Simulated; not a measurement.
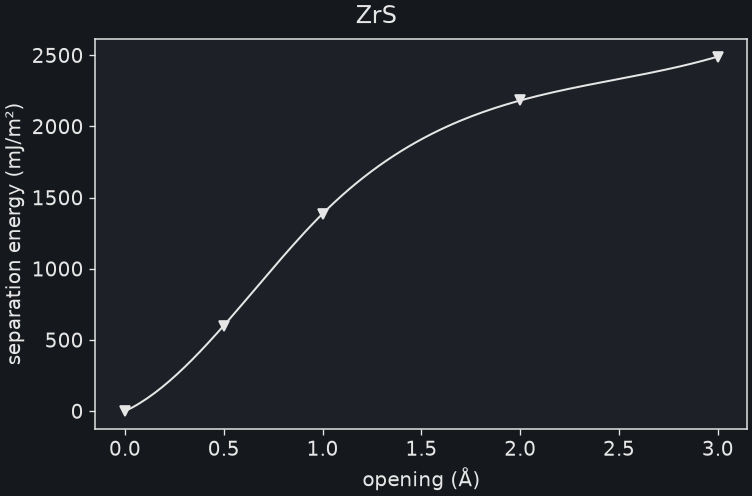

Plotted: separation energy against opening for ZrS, space group Fm-3m (No. 225).

The given structure:
```xyz
12
Lattice="5.1662 0.0000 0.0000 0.0000 2.5831 -2.5831 0.0000 7.7492 7.7492" Properties=species:S:1:pos:R:3 pbc="T T T"
Zr    0.0000    1.9372    1.9372
Zr    2.5831    4.5203    1.9372
Zr    0.0000    4.5203    4.5203
Zr    2.5831    7.1033    4.5203
Zr    0.0000    7.1033    7.1033
Zr    2.5831    1.9372   -0.6459
S     2.5831    1.9372    1.9372
S     0.0000    4.5203    1.9372
S     2.5831    4.5203    4.5203
S     0.0000    7.1033    4.5203
S     2.5831    7.1033    7.1033
S     0.0000    1.9372   -0.6459
```

Method: rigid opening of a crystal across a plane by lengthening cell vector c along the normal, one cut a cell, unrelaxed, by plane-wave density functional theory with PAW datasets, free energies less that of the undisturbed cell; scalar-relativistic. Level: PBEsol, no spin polarisation.

- wave cutoff: 420 eV
- k mesh: 12×16×6
- occupations: Gaussian
- smearing width: 0.15 eV
- k shift: (0, 0, 0) (mesh steps)
- start: relaxed
- height of the cut: 0 (fraction of cell vector c)

From this curve and the settings, what does the calculation give for the traction at the same points?

The traction goes from −0.15 GPa at opening 0.0 Å to 1.90 GPa at 3.0 Å, not monotonically, with a high of 17.44 GPa at 0.5 Å.

| opening (Å) | traction (GPa) |
| --- | --- |
| 0.0 | −0.15 |
| 0.5 | 17.44 |
| 1.0 | 12.86 |
| 2.0 | 4.65 |
| 3.0 | 1.90 |

Cost: 5 of the runs behind this (PBEsol single point; inputs of 12 atoms) took 46 to 64 s of wall time each (median 53 s), on 2 threads of Intel Xeon 6975P-C (Granite Rapids). Launch command: `dft run input.yaml --threads 2 --pin off --max-ram 5120MiB --backend cpu --events-out ev --progress --plain --runs-dir out`. The hosts were shared, and the program was a development build.
